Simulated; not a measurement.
Given this structure:

```
CELL_PARAMETERS angstrom
3.79881 0.00000 0.00000
0.00000 3.79881 0.00000
0.00000 0.00000 3.79881
ATOMIC_POSITIONS crystal
Pt 0.00000 0.00000 0.00000
Pt 0.00000 0.50000 0.50000
Pt 0.50000 0.00000 0.50000
Pt 0.50000 0.50000 0.00000
```

**What would you see if this were drawn?**

The element is platinum. The lattice is face-centred cubic and the space group Fm-3m (No. 225). The arrangement is known as face-centred cubic (Cu type). The cell holds four atoms. Pt is linked to twelve Pt in a cuboctahedral arrangement at 2.69 Å. The bonds build a three-dimensional framework.

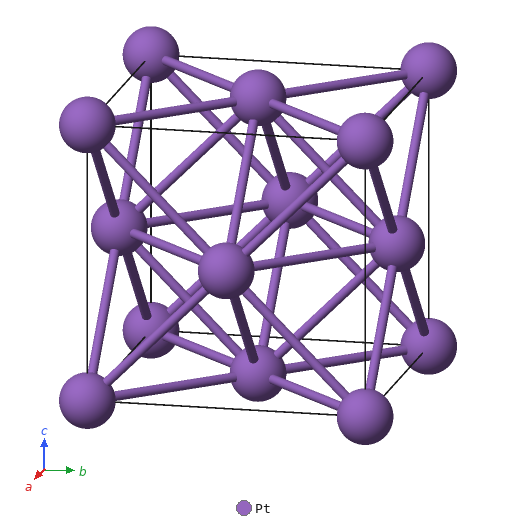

Figure: ball-and-stick view slightly off an axis. The wireframe shows the conventional unit cell. Colours: platinum purple.

It goes back to a measured structure from the Crystallography Open Database. It was relaxed with DFT r2SCAN, scalar-relativistic, plane waves, PAW under a constraint or pressure on the cell, so some stress remains.

At this level of theory the cell isn't at rest (compressed, at 40 GPa), so its distances can differ from those at equilibrium, the more so the softer the solid.

Timing: the run behind this took 5.9 s of wall time on one thread of AMD EPYC 9R45 (Zen 5), with a peak memory of 0.42 GiB. Launch command: `dft run input.yaml --threads 1 --pin off --max-ram 2560MiB --backend cpu --events-out ev --progress --plain --runs-dir out`. The host was shared with other jobs. The program was a development build.
